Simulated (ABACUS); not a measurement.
**Electronic-structure run, with input and output: GaP (part 2 of 2)**

The same run, continued: GaP (2 atoms in the cell); Kohn-Sham DFT of a periodic cell, WC, PseudoDojo NC SR 0.5 PBE stringent, no spin polarisation (ABACUS 3.10.1); cutoff 1551.05 eV, 6×6×6 k-mesh, fermi-dirac of 0.05 eV. The structure derives from an entry of the Crystallography Open Database.

Geometry of the input (Å; fractional positions):
```
0.0000  2.7252  2.7252
2.7252  0.0000  2.7252
2.7252  2.7252  0.0000
Ga 0.0000  0.0000  0.0000
P  0.7500  0.7500  0.7500
```

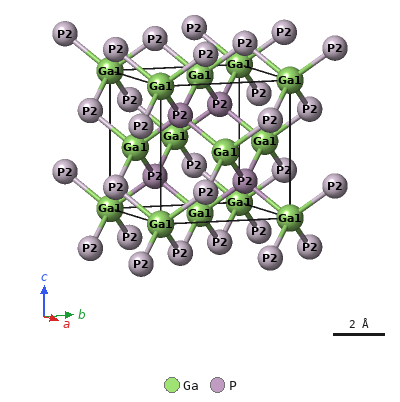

The input geometry (ball-and-stick view of the cell 4 times as large as that of the calculation, set on its symmetry axes, seen slightly off an axis; neighbours outside the cell are drawn fainter; atoms are numbered from 1 in the order of the input).

What the program printed, continued
```
 -------------------------------------------
                                 init_chg = atomic

 PW ALGORITHM --------------- ION=   1  ELEC=   1--------------------------------

 Notice: Threshold on eigenvalues was too large.
 hsover_error=0.26 > DRHO=0.0690859
 Origin diag ethr = 0.01
 New diag ethr = 0.000265715

 Density error is 0.0701632152979
                          Error Threshold = 0.000265714886509
----------------------------------------------------------
     Energy           Rydberg                 eV
----------------------------------------------------------
 E_KohnSham     -510.2870550099      -6942.8115637737
 E_Harris       -513.5099115427      -6986.6607764562
 E_Fermi        0.6236670051         8.4854249243
----------------------------------------------------------

 PW ALGORITHM --------------- ION=   1  ELEC=   2--------------------------------

 Density error is 0.0108492599167
                          Error Threshold = 0.000269858520377
----------------------------------------------------------
     Energy           Rydberg                 eV
----------------------------------------------------------
 E_KohnSham     -510.3001284620      -6942.9894372148
 E_Harris       -508.0886061810      -6912.9001329399
 E_Fermi        0.6478891696         8.8149843785
----------------------------------------------------------

 PW ALGORITHM --------------- ION=   1  ELEC=   3--------------------------------

 Density error is 0.000816588994566
                          Error Threshold = 4.17279227567e-05
----------------------------------------------------------
     Energy           Rydberg                 eV
----------------------------------------------------------
 E_KohnSham     -510.3024066686      -6943.0204338067
 E_Harris       -510.6648828345      -6947.9521750521
 E_Fermi        0.6481374162         8.8183619480
----------------------------------------------------------

 PW ALGORITHM --------------- ION=   1  ELEC=   4--------------------------------

 Density error is 1.61494501604e-05
                          Error Threshold = 3.14072690218e-06
----------------------------------------------------------
     Energy           Rydberg                 eV
----------------------------------------------------------
 E_KohnSham     -510.3025114443      -6943.0218593528
 E_Harris       -510.2518540343      -6942.3326299312
 E_Fermi        0.6500773300         8.8447558282
----------------------------------------------------------

 PW ALGORITHM --------------- ION=   1  ELEC=   5--------------------------------

 Density error is 1.13254091503e-06
                          Error Threshold = 6.21132698475e-08
----------------------------------------------------------
     Energy           Rydberg                 eV
----------------------------------------------------------
 E_KohnSham     -510.3025161780      -6943.0219237578
 E_Harris       -510.2982859883      -6942.9643690744
 E_Fermi        0.6505906757         8.8517402551
----------------------------------------------------------

 PW ALGORITHM --------------- ION=   1  ELEC=   6--------------------------------

 Density error is 1.72222989915e-08
                          Error Threshold = 4.35592659626e-09
----------------------------------------------------------
     Energy           Rydberg                 eV
----------------------------------------------------------
 E_KohnSham     -510.3025163547      -6943.0219261622
 E_Harris       -510.3035071574      -6943.0354067242
 E_Fermi        0.6507361143         8.8537190494
----------------------------------------------------------

 PW ALGORITHM --------------- ION=   1  ELEC=   7--------------------------------

 Density error is 1.19399096686e-09
                          Error Threshold = 6.62396115059e-11
----------------------------------------------------------
     Energy           Rydberg                 eV
----------------------------------------------------------
 E_KohnSham     -510.3025163629      -6943.0219262734
 E_KS(sigma->0) -510.3025163621      -6943.0219262631
 E_Harris       -510.3024878559      -6943.0215384160
 E_band         -60.7171987108       -826.0998690654
 E_one_elec     -463.4284574872      -6305.2676371772
 E_Hartree      232.4333468242       3162.4179220188
 E_xc           -55.5245933067       -755.4508481044
 E_Ewald        -223.7828123915      -3044.7213629900
 E_entropy(-TS) -0.0000000015        -0.0000000206
 E_descf        0.0000000000         0.0000000000
 E_exx          0.0000000000         0.0000000000
 E_Fermi        0.6507429068         8.8538114660
----------------------------------------------------------

 charge density convergence is achieved
 final etot is -6943.0219263 eV
 EFERMI = 8.853811466 eV

 STATE ENERGY(eV) AND OCCUPATIONS    NSPIN == 1
 1/4 kpoint (Cartesian) = 0.0000 0.0000 0.0000 (5601 pws)
       1       -135.268     0.00925926
       2       -85.9730     0.00925926
       3       -85.9730     0.00925926
       4       -85.9730     0.00925926
       5       -6.39019     0.00925926
       6       -6.39019     0.00925926
       7       -6.39019     0.00925926
       8       -6.28990     0.00925926
       9       -6.28990     0.00925926
      10       -4.42494     0.00925926
      11        8.12376     0.00925926
      12        8.12376     0.00925926
      13        8.12376     0.00925926
      14        9.79856    5.76168e-11
      15        11.9233    2.02026e-29
      16        11.9233    2.02026e-29
      17        11.9233    2.02026e-29
      18        16.6184    3.34583e-70
      19        17.8275    1.05262e-80
      20        17.8275    1.05262e-80
      21        20.3827        0.00000
      22        20.3827        0.00000
      23        20.3827        0.00000

 2/4 kpoint (Cartesian) = 0.030578 0.030578 0.030578 (5672 pws)
       1       -135.268      0.0740741
       2       -85.9730      0.0740741
       3       -85.9730      0.0740741
       4       -85.9730      0.0740741
       5       -6.41418      0.0740741
       6       -6.38221      0.0740741
       7       -6.38221      0.0740741
       8       -6.28981      0.0740741
       9       -6.28981      0.0740741
      10       -4.06543      0.0740741
      11        5.68624      0.0740741
      12        7.74528      0.0740741
      13        7.74528      0.0740741
      14        10.4126    2.13975e-15
      15        12.4782    2.44729e-33
      16        12.4782    2.44729e-33
      17        13.0362    3.48461e-38
      18        16.9831    1.81961e-72
      19        16.9831    1.81961e-72
      20        17.9103    1.60575e-80
      21        19.6827        0.00000
      22        22.5019        0.00000
      23        22.5019        0.00000

 3/4 kpoint (Cartesian) = 0.061156 0.061156 0.061156 (5594 pws)
       1       -135.268      0.0740741
       2       -85.9730      0.0740741
       3       -85.9730      0.0740741
       4       -85.9730      0.0740741
       5       -6.45596      0.0740741
       6       -6.36945      0.0740741
       7       -6.36945      0.0740741
       8       -6.28620      0.0740741
       9       -6.28620      0.0740741
      10       -3.10760      0.0740741
      11        2.84388      0.0740741
      12        7.20301      0.0740741
      13        7.20301      0.0740741
      14        9.88545    8.10887e-11
      15        12.8511    1.41235e-36
      16        12.8511    1.41235e-36
      17        15.5692    3.46920e-60
      18        17.5651    1.60171e-77
      19        17.6573    2.53280e-78
      20        17.6573    2.53280e-78
      21        22.6928        0.00000
      22        24.5119        0.00000
      23        24.5119        0.00000

 4/4 kpoint (Cartesian) = 0.091735 0.091735 0.091735 (5600 pws)
       1       -135.268      0.0370370
       2       -85.9731      0.0370370
       3       -85.9730      0.0370370
       4       -85.9730      0.0370370
       5       -6.47479      0.0370370
       6       -6.36511      0.0370370
       7       -6.36511      0.0370370
       8       -6.28229      0.0370370
       9       -6.28229      0.0370370
      10       -2.32944      0.0370370
      11        1.39951      0.0370370
      12        6.98985      0.0370370
      13        6.98985      0.0370370
      14        9.65634    3.96225e-09
      15        12.7506    5.26172e-36
      16        12.7506    5.26172e-36
      17        16.1762    9.27506e-66
      18        18.8060    1.33362e-88
      19        19.6961        0.00000
      20        19.6961        0.00000
      21        21.5972        0.00000
      22        21.5972        0.00000
      23        21.6181        0.00000

------------------------------------------------------------------------------------------
 TOTAL-FORCE (eV/Angstrom)
------------------------------------------------------------------------------------------
                       Ga1         0.0000000000         0.0000000000         0.0000000000
                        P1         0.0000000000         0.0000000000         0.0000000000
------------------------------------------------------------------------------------------

----------------------------------------------------------------
 TOTAL-STRESS (KBAR)
----------------------------------------------------------------
        -3.5725083289         0.0000000000        -0.0000000000
         0.0000000000        -3.5725083289        -0.0000000000
         0.0000000000        -0.0000000000        -3.5725083289
----------------------------------------------------------------
 TOTAL-PRESSURE: -3.572508 KBAR

 --------------------------------------------
 !FINAL_ETOT_IS -6943.0219262733517098 eV
 --------------------------------------------
```

Standard output
```
ABACUS v3.10.1

               Atomic-orbital Based Ab-initio Computation at UStc

 dft_functional readin is: wc
 dft_functional in pseudopot file is: PBE
 Please make sure this is what you need
 dft_functional readin is: wc
 dft_functional in pseudopot file is: PBE
 Please make sure this is what you need

%%%%%%%%%%%%%%%%%%%%%%%%%%%%%%%%%%%%%%%%%%%%%%%%%%%%%%%%%%%%%%%%%%%%%%%%%%%%%%%%%%%%%%%%%%%%%%%%%%%%%%%%%
 Warning: the number of valence electrons in pseudopotential > 3 for Ga: [Ar] 3d10 4s2 4p1
 Pseudopotentials with additional electrons can yield (more) accurate outcomes, but may be less efficient.
 If you're confident that your chosen pseudopotential is appropriate, you can safely ignore this warning.
%%%%%%%%%%%%%%%%%%%%%%%%%%%%%%%%%%%%%%%%%%%%%%%%%%%%%%%%%%%%%%%%%%%%%%%%%%%%%%%%%%%%%%%%%%%%%%%%%%%%%%%%%

 UNIFORM GRID DIM        : 50 * 50 * 50
 UNIFORM GRID DIM(BIG)   : 50 * 50 * 50
 ---------------------------------------------------------
 Self-consistent calculations for electrons
 ---------------------------------------------------------
 SPIN    KPOINTS         PROCESSORS  THREADS
 1       16              4           4
 ---------------------------------------------------------
 Use plane wave basis
 ---------------------------------------------------------
 ELEMENT NATOM       XC
 Ga      1
 P       1
 ---------------------------------------------------------
 Initial plane wave basis and FFT box
 ---------------------------------------------------------
 -------------------------------------------
 SELF-CONSISTENT :
 -------------------------------------------
 START CHARGE      : atomic
 ITER       ETOT/eV          EDIFF/eV         DRHO
 DA1     -6.94281156e+03   0.00000000e+00   7.0163e-02
 DA2     -6.94298944e+03  -1.77873441e-01   1.0849e-02
 DA3     -6.94302043e+03  -3.09965919e-02   8.1659e-04
 DA4     -6.94302186e+03  -1.42554609e-03   1.6149e-05
 DA5     -6.94302192e+03  -6.44050420e-05   1.1325e-06
 DA6     -6.94302193e+03  -2.40434859e-06   1.7222e-08
 DA7     -6.94302193e+03  -1.11182404e-07   1.1940e-09
----------------------------------------------------------------
 TOTAL-STRESS (KBAR)
----------------------------------------------------------------
        -3.5725083289         0.0000000000        -0.0000000000
         0.0000000000        -3.5725083289        -0.0000000000
         0.0000000000        -0.0000000000        -3.5725083289
----------------------------------------------------------------
 TOTAL-PRESSURE: -3.572508 KBAR
```
